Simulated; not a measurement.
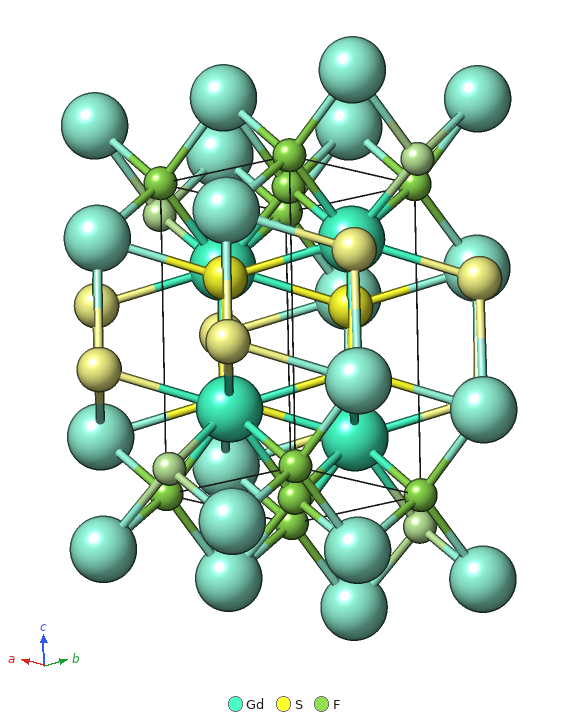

We look at a ball-and-stick model of the crystal from a general direction. The frame is the unit cell; atoms at its boundary are shown with their periodic copies. Atoms just outside the outline that bond to atoms inside are added, in fainter colours.

GdSF, a = 3.90 Å, b = 3.87 Å, c = 6.93 Å, α = 91.51°, β = 90.10°, γ = 89.86°.

Method used: DFT PBE, scalar-relativistic, plane waves, PAW. It ran with an energy cutoff of 420 eV, 8×8×4 k-mesh, Gaussian smearing of 0.05 eV, collinear spins. The state is ferromagnetic, in a cell of 6 atoms.

Question: What is the electronic character?

Answer: A semiconductor at this level, with a gap of 1.10 eV on the k-mesh (the true edges may lie between mesh points, so the gap can be somewhat smaller).

Question: Give the pressure and its sign.

Answer: The computed pressure is -1.6 GPa (stretched: it would shrink).

The structure was taken from a structure as deposited in the Crystallography Open Database. The cell was then strained or its atoms displaced on purpose. It was run through an electronic-structure code as a DFT input.

Run time: the PBE single point behind this (6 atoms in its input) took 1.9 min (wall time) on 4 threads of Arm Neoverse V2, with a peak memory of 1.4 GiB. The command was `dft run input.yaml --threads 4 --pin off --max-ram 8192MiB --backend cpu --events-out ev --progress --plain --runs-dir out`. The host was shared, and the program was a development build.
